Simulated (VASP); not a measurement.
# Run report: AlGaAs2, band-structure calculation

System: AlGaAs2 (R3m, 4 atoms in the cell).
Method: DFT, PBE, plane waves, PAW (VASP 6.6.1).

The structure derives from a Materials Project entry. The geometry comes from this level: r2SCAN (a point of a series of strains).

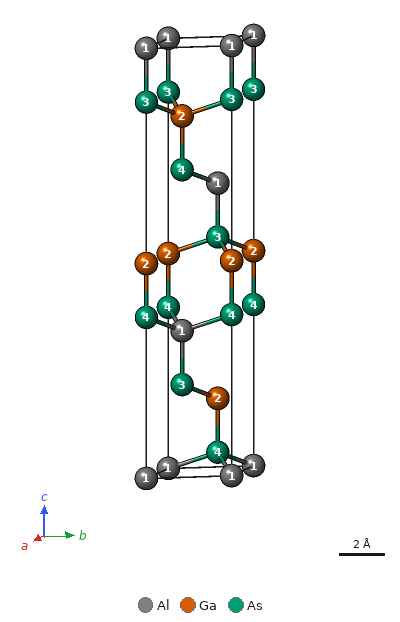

Fig. 1: The structure (ball-and-stick view of the cell 3 times as large as that of the calculation, set on its symmetry axes, seen slightly off an axis; atoms are numbered from 1 in the order of the input). Near neighbours in the crystal (not all of them lie inside the picture): Al has 4 As at 2.45 to 2.46 Å; Ga has 4 As at 2.46 Å; As has 1 Al at 2.46 Å and 3 Ga at 2.46 Å; As has 3 Al at 2.45 Å and 1 Ga at 2.46 Å.

### Key numbers

- outcome: converged
- space group (tolerance 0.01 Å): R3m (160)
- electrons treated: 26
- free energy: −17.6261 eV
- Fermi energy: 4.253 eV
- band gap: 0.88 eV
- pressure: 2.50 GPa
- largest force (length of the vector): 0.049 eV/Å
- hardware: 1 CPU thread, shared host
- wall time: 5.9 min
- peak memory: 0.46 GiB

### INCAR
```
ENCUT = 520.000000
SIGMA = 0.020000
EDIFF = 1.00e-07
GGA = PE
PREC = Accurate
IBRION = -1
ISIF = 2
ISMEAR = -1
NBANDS = 21
NELM = 120
NSW = 0
LASPH = .TRUE.
LCHARG = .FALSE.
LWAVE = .FALSE.
LREAL = .FALSE.
```

### KPOINTS
```
KPOINTS created by Atomic Simulation Environment
0
Gamma
8 8 8
0 0 0
```

### KPOINTS_OPT
```
special points
8
Reciprocal
0.0000000000 0.0000000000 0.0000000000 1
-0.5000000000 -0.5000000000 -0.5000000000 1
-0.5000000000 -0.1875460663 -0.8124539337 1
-0.1875460663 0.1875460663 -0.5000000000 1
0.0000000000 0.0000000000 -0.5000000000 1
0.0000000000 0.3437730332 -0.3437730332 1
-0.3437730332 0.0000000000 -0.6562269668 1
-0.5000000000 0.0000000000 -0.5000000000 1
```

### POSCAR
```
Al Ga As
 1.0000000000000000
     2.0065680409176849    1.1584925985711252    6.5461903580211391
    -2.0065680409176849    1.1584925985711252    6.5461903580211391
     0.0000000000000000   -2.3169851971422504    6.5461903580211391
 Al  Ga  As
   1   1   2
Cartesian
  0.0000000000000001  0.0000000000000000 19.6321101325210172
 -0.0000000000000001  0.0000000000000001  9.8229607002581840
 -0.0000000000000000 -0.0000000000000000  2.4521481211820904
  0.0000000000000001  0.0000000000000001 12.2795856012524744
```

Launched with:
```bash
mpirun -np 1 vasp_std
```

### OSZICAR
```
N       E                     dE             d eps       ncg     rms          rms(c)
DAV:   1     0.147336927475E+03    0.14734E+03   -0.11210E+04  2765   0.136E+03
DAV:   2    -0.208205318852E+01   -0.14942E+03   -0.14195E+03  3017   0.330E+02
DAV:   3    -0.175652276170E+02   -0.15483E+02   -0.15292E+02  3324   0.864E+01
DAV:   4    -0.179995736730E+02   -0.43435E+00   -0.43376E+00  3396   0.151E+01
DAV:   5    -0.180104925395E+02   -0.10919E-01   -0.10917E-01  3351   0.226E+00    0.431E+00
DAV:   6    -0.176740533375E+02    0.33644E+00   -0.48877E-01  4332   0.877E+00    0.258E+00
DAV:   7    -0.176236909018E+02    0.50362E-01   -0.26520E-01  3202   0.260E+00    0.761E-01
DAV:   8    -0.176248716177E+02   -0.11807E-02   -0.23794E-02  3163   0.161E+00    0.223E-01
DAV:   9    -0.176258499266E+02   -0.97831E-03   -0.25264E-03  3214   0.461E-01    0.902E-02
DAV:  10    -0.176259728814E+02   -0.12295E-03   -0.23499E-04  4033   0.138E-01    0.388E-02
DAV:  11    -0.176260955292E+02   -0.12265E-03   -0.13931E-04  3045   0.773E-02    0.936E-03
DAV:  12    -0.176261005068E+02   -0.49776E-05   -0.71226E-06  3580   0.164E-02    0.483E-03
DAV:  13    -0.176261016820E+02   -0.11752E-05   -0.23544E-06  3055   0.780E-03    0.122E-03
DAV:  14    -0.176261017691E+02   -0.87114E-07   -0.12105E-07  3052   0.299E-03
   1 F= -.17626102E+02 E0= -.17626102E+02  d E =-.568116E-11
       N       E                     dE             ncg
DAV:   1     0.282228511268E+04   -0.52689E+04      336
DAV:   2     0.159049271590E+04   -0.12318E+04      359
DAV:   3     0.144647901154E+04   -0.14401E+03      417
DAV:   4     0.144174548637E+04   -0.47335E+01      409
DAV:   5     0.144163576829E+04   -0.10972E+00      426
DAV:   6     0.144163100799E+04   -0.47603E-02      502
DAV:   7     0.144163097265E+04   -0.35335E-04      424
DAV:   8     0.144163097182E+04   -0.82966E-06      502
DAV:   9     0.144163097181E+04   -0.75472E-08      293
```

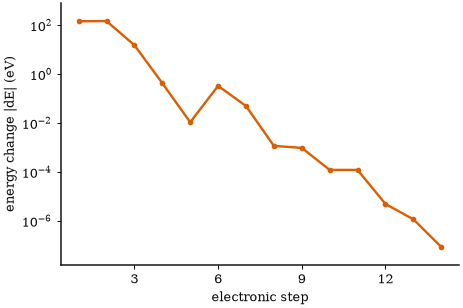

Fig. 2: Convergence of the self-consistent field: energy change |dE| against the electronic step. It takes 14 electronic steps. The density is held fixed in the first few steps, and dE rises again when its update begins.

### Parts of OUTCAR
```
k-points           NKPTS =     65   k-points in BZ     NKDIM =     65   number of bands    NBANDS=     21

   NELECT =      26.0000    total number of electrons

   dimension x,y,z NGX =    54 NGY =   54 NGZ =   54
   dimension x,y,z NGXF=   108 NGYF=  108 NGZF=  108

  energy-cutoff  :      520.00
  volume of cell :       91.30
      direct lattice vectors                 reciprocal lattice vectors
     2.006568041  1.158492599  6.546190358     0.249181682  0.143865111  0.050920202
    -2.006568041  1.158492599  6.546190358    -0.249181682  0.143865111  0.050920202
     0.000000000 -2.316985197  6.546190358     0.000000000 -0.287730223  0.050920202

 k-points in reciprocal lattice and weights: KPOINTS created by Atomic Simulation Env
   0.00000000  0.00000000  0.00000000       0.002
   0.12500000  0.00000000 -0.00000000       0.012
   0.25000000  0.00000000 -0.00000000       0.012
   0.37500000  0.00000000 -0.00000000       0.012
   0.50000000  0.00000000 -0.00000000       0.006
   0.12500000  0.12500000  0.00000000       0.012
   0.25000000  0.12500000 -0.00000000       0.023
   0.37500000  0.12500000  0.00000000       0.023
   0.50000000  0.12500000  0.00000000       0.023
  -0.37500000  0.12500000  0.00000000       0.023
  -0.25000000  0.12500000  0.00000000       0.023
  -0.12500000  0.12500000  0.00000000       0.012
   0.25000000  0.25000000  0.00000000       0.012
   0.37500000  0.25000000  0.00000000       0.023
   0.50000000  0.25000000 -0.00000000       0.023
  -0.37500000  0.25000000  0.00000000       0.023
  -0.25000000  0.25000000  0.00000000       0.012
   0.37500000  0.37500000 -0.00000000       0.012
   0.50000000  0.37500000  0.00000000       0.023
  -0.37500000  0.37500000  0.00000000       0.012
   0.50000000  0.50000000  0.00000000       0.006
   0.12500000  0.12500000  0.12500000       0.004
   0.25000000  0.12500000  0.12500000       0.012
   0.37500000  0.12500000  0.12500000       0.012
   0.50000000  0.12500000  0.12500000       0.012
  -0.37500000  0.12500000  0.12500000       0.012
  -0.25000000  0.12500000  0.12500000       0.012
  -0.12500000  0.12500000  0.12500000       0.012
   0.25000000  0.25000000  0.12500000       0.012
   0.37500000  0.25000000  0.12500000       0.023
   0.50000000  0.25000000  0.12500000       0.023
  -0.37500000  0.25000000  0.12500000       0.023
  -0.25000000  0.25000000  0.12500000       0.023
  -0.12500000  0.25000000  0.12500000       0.023
   0.37500000  0.37500000  0.12500000       0.012
   0.50000000  0.37500000  0.12500000       0.023
  -0.37500000  0.37500000  0.12500000       0.023
  -0.25000000  0.37500000  0.12500000       0.023
  -0.12500000  0.37500000  0.12500000       0.023
   0.50000000  0.50000000  0.12500000       0.012
  -0.37500000  0.50000000  0.12500000       0.023
  -0.25000000  0.50000000  0.12500000       0.023
  -0.12500000  0.50000000  0.12500000       0.012
  -0.37500000 -0.37500000  0.12500000       0.012
  -0.25000000 -0.37500000  0.12500000       0.023
  -0.25000000 -0.25000000  0.12500000       0.012
   0.25000000  0.25000000  0.25000000       0.004
   0.37500000  0.25000000  0.25000000       0.012
   0.50000000  0.25000000  0.25000000       0.012
  -0.37500000  0.25000000  0.25000000       0.012
  -0.25000000  0.25000000  0.25000000       0.012
   0.37500000  0.37500000  0.25000000       0.012
   0.50000000  0.37500000  0.25000000       0.023
  -0.37500000  0.37500000  0.25000000       0.023
  -0.25000000  0.37500000  0.25000000       0.023
   0.50000000  0.50000000  0.25000000       0.012
  -0.37500000  0.50000000  0.25000000       0.023
  -0.25000000  0.50000000  0.25000000       0.012
  -0.37500000 -0.37500000  0.25000000       0.012
   0.37500000  0.37500000  0.37500000       0.004
   0.50000000  0.37500000  0.37500000       0.012
  -0.37500000  0.37500000  0.37500000       0.012
   0.50000000  0.50000000  0.37500000       0.012
  -0.37500000  0.50000000  0.37500000       0.012
   0.50000000  0.50000000  0.50000000       0.002

 E-fermi :   4.2529

 k-point     1 :       0.0000    0.0000    0.0000
  band No.  band energies     occupation
      1     -10.7892      2.00000
      2     -10.7401      2.00000
      3     -10.7401      2.00000
      4     -10.6759      2.00000
      5     -10.6759      2.00000
      6      -8.4181      2.00000
      7      -6.8242      2.00000
      8      -2.2328      2.00000
      9       2.8336      2.00000
     10       2.8336      2.00000
     11       3.8218      2.00000
     12       3.8423      2.00000
     13       3.8423      2.00000
     14       4.7248      0.00000
     15       5.7454      0.00000
     16       7.8278      0.00000
     17       7.8278      0.00000
     18       7.8359      0.00000
     19       8.4647      0.00000
     20       8.4647      0.00000
     21      11.5677      0.00000

 k-point     2 :       0.1250    0.0000   -0.0000
  band No.  band energies     occupation
      1     -10.7898      2.00000
      2     -10.7443      2.00000
      3     -10.7362      2.00000
      4     -10.6780      2.00000
      5     -10.6756      2.00000
      6      -8.2646      2.00000
      7      -6.7297      2.00000
      8      -2.1232      2.00000
      9       1.7763      2.00000
     10       2.3779      2.00000
     11       2.6484      2.00000
     12       3.4885      2.00000
     13       3.5667      2.00000
     14       5.9166      0.00000
     15       6.6217      0.00000
     16       7.5731      0.00000
     17       8.2498      0.00000
     18       8.3500      0.00000
     19       8.4263      0.00000
     20       8.9908      0.00000
     21      11.9086      0.00000

 k-point     3 :       0.2500    0.0000   -0.0000
  band No.  band energies     occupation
      1     -10.7972      2.00000
      2     -10.7478      2.00000
      3     -10.7276      2.00000
      4     -10.6825      2.00000
      5     -10.6739      2.00000
      6      -7.8281      2.00000
      7      -6.4983      2.00000
      8      -1.9269      2.00000
      9       0.4417      2.00000
     10       0.6456      2.00000
     11       2.2879      2.00000
     12       2.8353      2.00000
     13       2.8457      2.00000
     14       6.3600      0.00000
     15       6.8380      0.00000
     16       7.5896      0.00000
     17       9.3435      0.00000
     18       9.3602      0.00000
     19       9.5787      0.00000
     20      10.2791      0.00000
     21      11.0316      0.00000

 k-point     4 :       0.3750    0.0000   -0.0000
  band No.  band energies     occupation
      1     -10.8103      2.00000
      2     -10.7449      2.00000
      3     -10.7203      2.00000
      4     -10.6865      2.00000
      5     -10.6707      2.00000
      6      -7.1971      2.00000
      7      -6.3343      2.00000
      8      -2.0612      2.00000
      9      -0.7647      2.00000
     10       0.1861      2.00000
     11       1.8770      2.00000
     12       2.0265      2.00000
     13       2.3046      2.00000
     14       6.1479      0.00000
     15       6.5359      0.00000
     16       8.1325      0.00000
     17       9.4230      0.00000
     18       9.7163      0.00000
     19      10.1352      0.00000
     20      11.1043      0.00000
     21      11.1946      0.00000

 k-point     5 :       0.5000    0.0000   -0.0000
  band No.  band energies     occupation
      1     -10.8164      2.00000
      2     -10.7429      2.00000
      3     -10.7178      2.00000
      4     -10.6881      2.00000
      5     -10.6689      2.00000
      6      -6.6524      2.00000
      7      -6.5061      2.00000
      8      -2.1947      2.00000
      9      -1.3973      2.00000
     10       0.7919      2.00000
     11       0.9765      2.00000
     12       1.9718      2.00000
     13       2.0720      2.00000
     14       6.1227      0.00000
     15       6.3009      0.00000
     16       8.7139      0.00000
     17       8.8251      0.00000
     18       9.9014      0.00000
     19      10.2972      0.00000
     20      10.4934      0.00000
     21      11.0279      0.00000

 [... the levels of 59 k-points are left out ...]

 k-point    65 :       0.5000    0.5000    0.5000
  band No.  band energies     occupation
      1     -10.7906      2.00000
      2     -10.7401      2.00000
      3     -10.7401      2.00000
      4     -10.6759      2.00000
      5     -10.6759      2.00000
      6      -7.9282      2.00000
      7      -7.6278      2.00000
      8      -0.2095      2.00000
      9       0.4094      2.00000
     10       3.1042      2.00000
     11       3.1042      2.00000
     12       3.4038      2.00000
     13       3.4038      2.00000
     14       5.4730      0.00000
     15       6.1765      0.00000
     16       8.4805      0.00000
     17       8.4805      0.00000
     18       8.6446      0.00000
     19       8.6446      0.00000
     20       9.7012      0.00000
     21      10.2963      0.00000

  Total        1.4148724      1.4148724      1.4524012      0.0000000     -0.0000000     -0.0000000
  in kB       24.8279470     24.8279470     25.4864971      0.0000000     -0.0000000     -0.0000000
  external PRESSURE =      25.0474637 kB  Pullay stress =       0.0000000 kB

 POSITION                                       TOTAL-FORCE (eV/Angst)
 -----------------------------------------------------------------------------------
      0.00000      0.00000     19.63211         0.000000     -0.000000      0.019978
      0.00000      0.00000      9.82296         0.000000     -0.000000     -0.019446
      0.00000      0.00000      2.45215         0.000000      0.000000     -0.048965
      0.00000      0.00000     12.27959         0.000000     -0.000000      0.048432
 -----------------------------------------------------------------------------------
    total drift:                                0.000000      0.000000      0.000222

  FREE ENERGIE OF THE ION-ELECTRON SYSTEM (eV)
  ---------------------------------------------------
  free  energy   TOTEN  =       -17.6261017691 eV

  energy  without entropy=      -17.6261017691  energy(sigma->0) =      -17.62610177
```

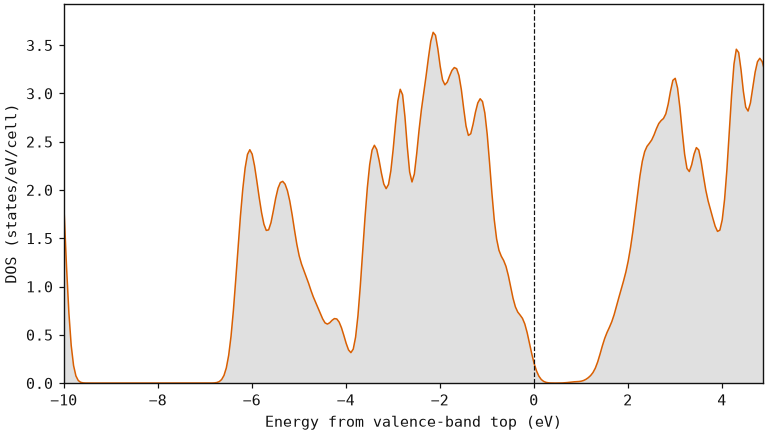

Fig. 3: Density of states (the curve is built from the levels of the k mesh with Gaussians 0.3 eV wide, which also blur the band edges), with energies from the valence-band top. There is a gap of 0.88 eV on the k-point mesh. Small ripples come from the finite k-point mesh.

Hardware: one MPI rank of Intel Xeon Platinum 8488C. The machine was shared with other jobs.
